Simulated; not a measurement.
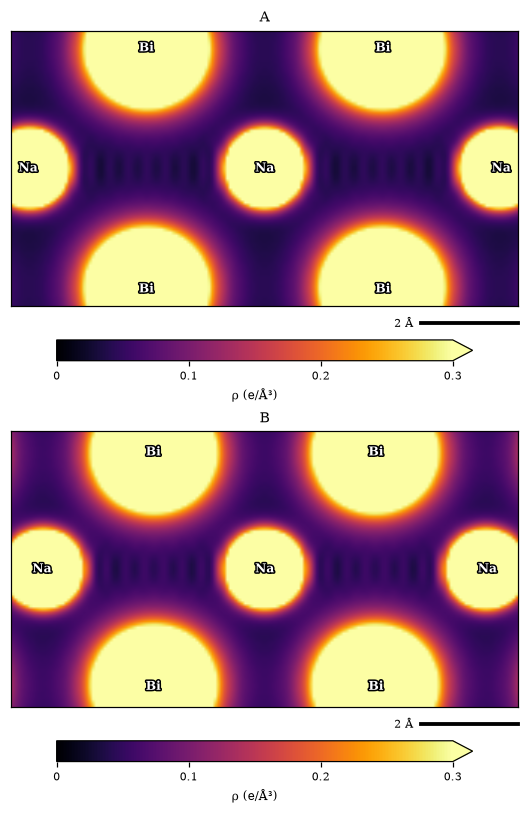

NaBi. The valence pseudo-density of two cells that differ in size and shape, on the (11̄0) plane of each (indices in the axes of the calculation cell), at one length scale and on one colour scale; one has 26.2 and the other 29.4 Å³ an atom.

Method: DFT PBE, scalar-relativistic, plane waves, PAW.

The larger cell:

```
Na Bi
1.0
     3.48832    0.00000    0.00000
     0.00000    3.48832    0.00000
     0.00000    0.00000    4.83993
Na Bi
1 1
Direct
  0.50000 0.50000 0.50000
  0.00000 0.00000 0.00000
```

The smaller cell: a = 3.392 Å, b = 3.392 Å, c = 4.557 Å, α = 90.00°, β = 90.00°, γ = 90.00°.

### Which is the denser cell? Describe the effect of the change.

Panel B is the smaller cell, by 11 % in volume. From the larger cell to the smaller, Na–Bi goes from 3.46 to 3.31 Å, and the density at its midpoint from 0.09 to 0.11 e/Å³; the pressure goes from −0.5 to 3.5 GPa.

Timing: of two timed runs behind this (PBE single point; inputs of 2 atoms), the shorter needed 18 s of wall time and the longer 20 s, on one thread (processor not recorded). The program was a development build.
